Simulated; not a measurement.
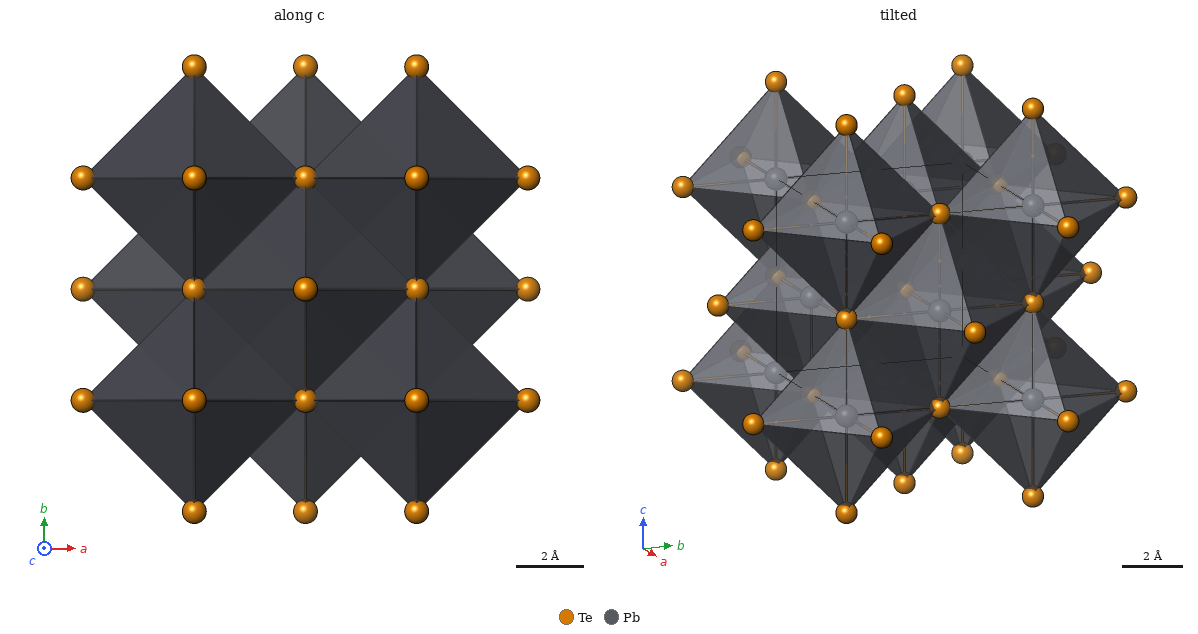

Shown here is a polyhedral view of the crystal, taken along the c axis and slightly off an axis. Thin lines show the conventional unit cell, with boundary atoms drawn in all their periodic places. Some neighbours outside the box are added.

TePb, space group Fm-3m (No. 225), a = 6.69 Å, b = 6.69 Å, c = 6.69 Å, α = 90.00°, β = 90.00°, γ = 90.00°.

Calculation details: DFT PBE, scalar-relativistic, plane waves, PAW; plane waves up to 420 eV, k-points about 0.20 Å⁻¹ apart, Gaussian smearing of 0.02 eV, no spin polarisation.

Question: What does the calculation say: metal or gapped?

Answer: A semiconductor at this level, with a gap of 0.92 eV on the k-mesh (the true edges may lie between mesh points, so the gap can be somewhat smaller).

Question: How far is the cell from zero pressure?

Answer: The computed pressure is -1.9 GPa (stretched: it would shrink).

The initial geometry was a structure as deposited in the Crystallography Open Database. The cell was then strained or its atoms displaced on purpose. A calculation with the program used it as input.

Time and hardware: the PBE single point behind this (2 atoms in its input) took 3.2 s on one thread (processor not recorded). Command: `dft run input.yaml --threads 1 --pin off --max-ram 1331MiB --backend cpu --events-out ev --progress --plain --runs-dir out`. The program was a development build.
